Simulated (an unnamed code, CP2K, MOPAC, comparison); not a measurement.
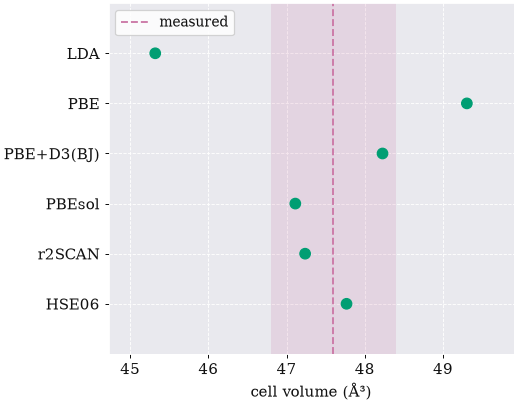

Volume of the conventional cell by several levels of theory beside the measured value for ZnO (wurtzite), space group P6_3mc (No. 186). The band shows the stated uncertainty of the measurement.

The measurement: powder XRD, Le Bail fit.

Settings: LDA: 420 eV, k mesh 9×9×6, own relaxed cell; PBE: 420 eV, k mesh 9×9×6, own relaxed cell; PBE+D3(BJ): 420 eV, k mesh 9×9×6, own relaxed cell; PBEsol: 420 eV, k mesh 9×9×6, own relaxed cell; r2SCAN: 500 eV, k mesh 9×9×6, own relaxed cell; HSE06: 420 eV, k mesh 6×6×4, own relaxed cell.

The measured value is 47.6 ± 0.8 Å³. Within the uncertainty of the measurement: PBE+D3(BJ); PBEsol; r2SCAN; HSE06. From nearest to farthest: HSE06 47.77 (+0.4 %); r2SCAN 47.24 (−0.8 %); PBEsol 47.11 (−1.0 %); PBE+D3(BJ) 48.23 (+1.3 %); PBE 49.31 (+3.6 %); LDA 45.32 (−4.8 %) (values in Å³). The measurement lies within the span of the levels: LDA falls short and PBE overshoots, the usual pattern of over- and underbinding.

How it was computed, with the unnamed code: density functional and related methods for the ideal system with static nuclei, beside a published experiment.

Keep in mind: about the measurement and the calculation: same conventional hexagonal cell with two formula units; runs made as convergence tests (coarser mesh, lower cutoff, thinner slab) are left out here.

Notes kept with the whole set of runs made for this paper; some concern runs or levels that aren't shown here:
- Warning in the output of PBE, cutoff lowered to 240 eV probe on 6×6×4, PBE, cutoff lowered to 240 eV prerelax on 9×9×4, PBE, cutoff lowered to 240 eV relax on 12×12×8, PBE, cutoff lowered to 240 eV tight on 12×12×8: Warning: basis.ecutwfc = 240 eV is below the records' recommended 420 eV, and the density's cutoff is lower with it unless basis.ecutrho_ratio is high enough to keep the records' density cutoff: compare with a run at a higher cutoff
- Levels with a program named in square brackets are cheap methods (force fields, semi-empirical and tight-binding models, small bases), run as shipped; force fields were fitted by their makers to measured properties of such substances, so their agreement is no prediction.
- The levels marked 'coarse k mesh' or 'cutoff lowered' are unconverged on purpose, to show what the saving costs.
- The runs used are flagged as follows: the cutoff lies below the one recommended for the datasets (PBE, cutoff lowered to 240 eV probe on 6×6×4, PBE, cutoff lowered to 240 eV prerelax on 9×9×4, PBE, cutoff lowered to 240 eV relax on 12×12×8, PBE, cutoff lowered to 240 eV tight on 12×12×8).
- Finished on this crystal but giving none of the quantities compared: dielectric-dependent PBE0, LC-wPBE, Hartree-Fock, r2SCANh.
- A r2SCAN run 'dielectric' ended as timeout; a repeat with other settings finished and is the one used.
- A PBE run 'phonons by linear response' ended as crashed; a repeat with other settings finished and is the one used.

Cost, on various Arm Neoverse and Intel Xeon processors: PBEsol single point in the unnamed code, 1 s on 2 threads; PBE single point in the unnamed code (9 runs), 1.4 to 2.6 s each on 1 to 2 threads; LDA cell relaxation in the unnamed code (2 runs), 9.4 to 19 s each on 2 threads; HSE06 single point in the unnamed code, 2.1 min on 4 threads; HSE06 cell relaxation in the unnamed code, 8.2 min on 4 threads. Each time covers all that its run computed. The hosts were shared, so the times are rough. The unnamed code was a development build.
